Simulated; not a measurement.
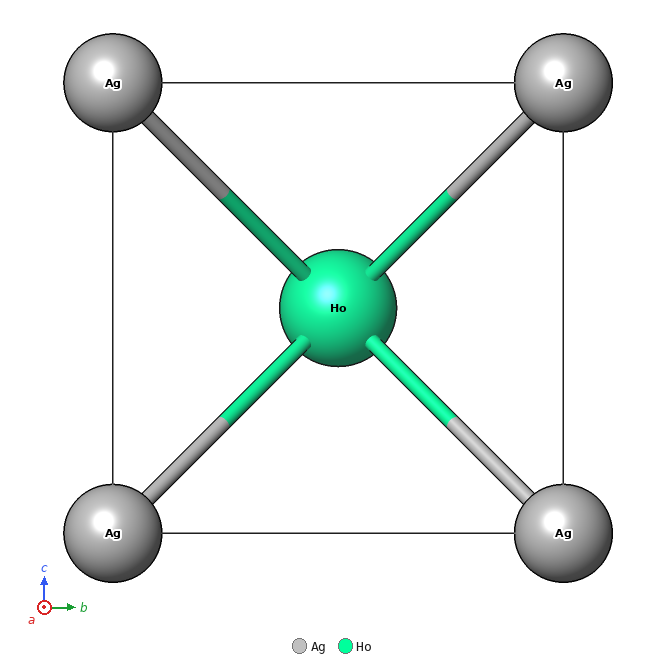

View along the a axis, drawn as a ball-and-stick model. The parallelepiped is the conventional unit cell.

Edges and angles: a = 3.56 Å, b = 3.56 Å, c = 3.56 Å, α = 90.00°, β = 90.00°, γ = 90.00°.

Bonding distances used: Ag–Ho up to 3.45 Å (cut-off distances).

The composition is HoAg.

**How is Ho coordinated?**

Each Ho has eight Ag in a cubic arrangement at about 3.1 Å.

**Is the bonded network molecular, chain-like, layered or three-dimensional?**

The bonds build a three-dimensional framework.

Where the cell comes from: a structure as deposited in the Crystallography Open Database, scaled to 96.5 % of the listed volume. No relaxation was applied. The program was used for an electronic-structure calculation on it.

At this level of theory the cell isn't at rest (compressed, at 5 GPa), so its distances can differ from those at equilibrium, the more so the softer the solid.

The run behind this (4 atoms in its input) needed 4.7 min (wall time) on one thread (processor not recorded). The program was a development build.
